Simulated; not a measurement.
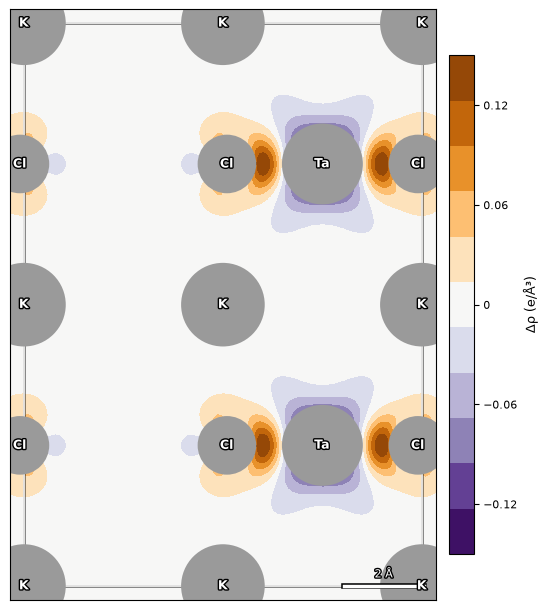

Figure. K2TaCl6. Deformation density (self-consistent density less superposed neutral spherical atoms): a map on the (110) plane of the conventional cell, with grey discs over the atomic cores. Cores are masked to 1.0 Å (K), 1.0 Å (Ta) and 0.7 Å (Cl).

Space group Fm-3m. It comes out metallic: the primitive cell's electron count is odd and spin wasn't tried, so the real compound may order its spins or charges.

Computed with DFT PBE, scalar-relativistic, plane waves, PAW.

In a PAW calculation such maps are meaningful between the atoms, not at the nuclei.

> Read the map: where is density gained and where lost?

Cl–Ta (2.40 Å): Δρ is +0.08 e/Å³ at the midpoint (close to a masked core, so read it with care).
Cl–K (3.53 Å): Δρ is about zero at the midpoint, so little or no bond charge builds up halfway.
Over the whole cell, outside the masked cores, the largest gain lies at the edge of the masked core of Cl, and the largest loss lies at the edge of the masked core of Ta.
In all about 0.17 e an atom is rearranged against the free atoms.
Bader charges: K +0.89, Ta +2.20 and Cl −0.66 e.

Run time: 63 s on 1 thread of Arm Neoverse V1 (shared host), peak memory 0.51 GiB.
